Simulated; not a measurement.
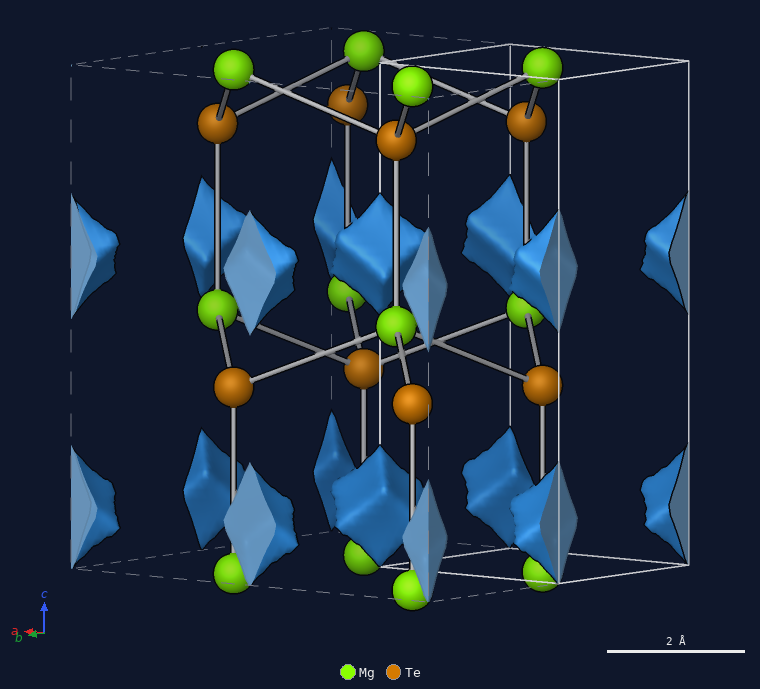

The blue surface encloses the points that the centre of a probe sphere of radius 0.65 Å can occupy in MgTe in space group P6_3mc, computed on a grid of about 0.13 Å (2×2×1 cells shown, view from a free direction; pale faces close the region where the box cuts it).

The atoms' radii are Shannon crystal radii (six-coordinate where tabulated): Mg 0.86 Å, Te 2.07 Å.

Source of the atomic positions: a calculation's input that goes back to an entry of the Crystallography Open Database (an earlier step may have relaxed or displaced it).

```xyz
4
Lattice="4.5400 0.0000 0.0000 -2.2700 3.9318 0.0000 0.0000 0.0000 7.3950" Properties=species:S:1:pos:R:3 pbc="T T T"
Mg    0.0000    2.6212    0.0000
Mg    2.2700    1.3106    3.6975
Te    0.0000    2.6212    2.7361
Te    2.2700    1.3106    6.4336
```

Q: Is the space open to the probe made of pockets or channels?

A: They are isolated pockets that do not connect across cells.

Q: What share of the cell can the probe's centre reach?

A: About 1.8 % of the volume (2.3 Å³ of 132.0 Å³).

Q: Give the largest included and the largest free sphere.

A: The largest sphere that fits anywhere has a diameter of 2.28 Å; the largest that can travel through the crystal, about 1.1 Å.

Q: How does the connectivity change as the probe shrinks?

A: Below a radius of about 0.55 Å the space forms a three-dimensional network. These are grid estimates, good to about 0.05 Å.

Time and hardware: the calculation behind this (4 atoms in its input) took 91 s on one thread (processor not recorded). The program was a development build.
